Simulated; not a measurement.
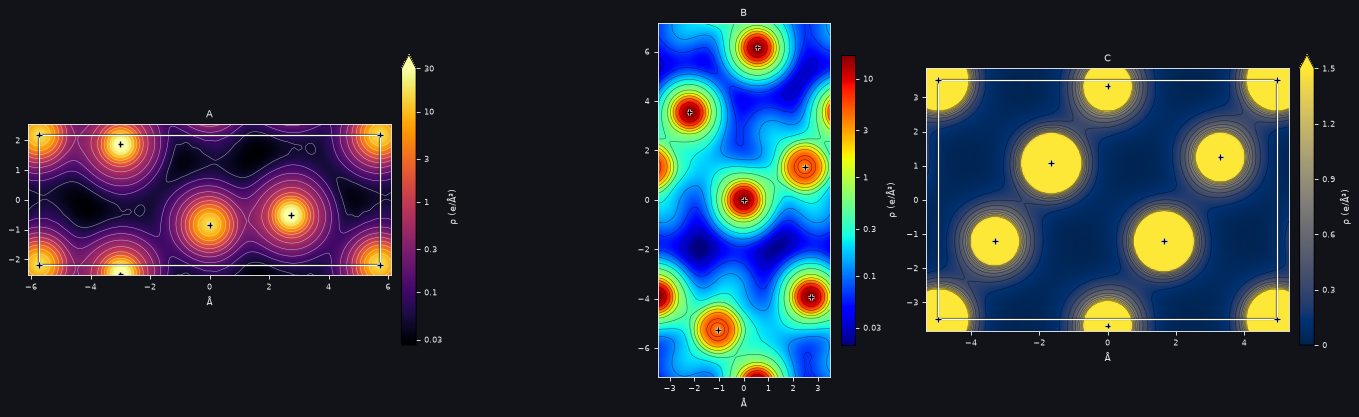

The valence pseudo-density of 3 systems, each on a plane through atoms (crosses mark nuclei in the plane).

Method: DFT PBE+D3(BJ), scalar-relativistic, plane waves, PAW.

System 1: HgSe, the (110) plane of the conventional cell. Space group P3₁21; a generated structure, not necessarily the stable one.

```xyz
6
Lattice="4.0436 0.0000 0.0000 -2.0218 3.5019 0.0000 0.0000 0.0000 9.9130" Properties=species:S:1:pos:R:3 pbc="T T T"
Hg    1.4010    0.0000    3.3043
Hg   -0.7005    1.2133    6.6087
Hg    1.3213    2.2886    0.0000
Se    1.1932    0.0000    8.2608
Se   -0.5966    1.0334    1.6522
Se    1.4252    2.4685    4.9565
```

System 2: Te$_{2}$W, the (100) plane of the conventional cell. Space group Pmn2₁.

```
Te W
1.0
     3.48331    0.00000    0.00000
     0.00000    6.26426    0.00000
     0.00000    0.00000   13.63493
Te W
8 4
Direct
  0.50000 0.70880 0.90123
  0.00000 0.29120 0.40123
  0.00000 0.64183 0.66116
  0.50000 0.35817 0.16116
  0.50000 0.14488 0.61334
  0.00000 0.85512 0.11334
  0.00000 0.20235 0.85367
  0.50000 0.79765 0.35367
  0.00000 0.45963 0.01546
  0.50000 0.54037 0.51546
  0.50000 0.10407 0.99934
  0.00000 0.89593 0.49934
```

System 3: SnSe, the (010) plane of the conventional cell. Space group Pnma.

```xyz
8
Lattice="11.4816 0.0000 0.0000 0.0000 4.1675 0.0000 0.0000 0.0000 4.3863" Properties=species:S:1:pos:R:3 pbc="T T T"
Sn    1.3506    1.0419    0.4182
Sn    4.3902    3.1256    2.6114
Sn    7.0914    1.0419    1.7750
Sn   10.1310    3.1256    3.9681
Se    4.0987    1.0419    0.1010
Se    1.6421    3.1256    2.2942
Se    9.8395    1.0419    2.0921
Se    7.3829    3.1256    4.2853
```

Match each panel to its system.

Panel A is system 3, SnSe: the plane holds Sn and Se. Sn–Se (2.77 Å): ρ at the midpoint is about 0.35 e/Å³. Panel B is system 2, Te$_{2}$W: the plane holds Te and W. Te–W (2.81 Å): ρ is about 0.43 e/Å³ halfway. Panel C is system 1, HgSe: the plane holds Hg and Se. Hg–Se (2.79 Å): ρ is about 0.33 e/Å³ halfway.

Timing: 3 timed runs behind this (inputs of 6 to 12 atoms) took 22 s to 6.2 min of wall time each, on 1 to 8 threads of various AMD EPYC and Arm Neoverse processors. Launch command of the longest: `dft run input.yaml --threads 8 --pin off --max-ram 22528MiB --backend cpu --events-out ev --progress --plain --runs-dir out`. The hosts were shared, so the times are rough. The program was a development build.
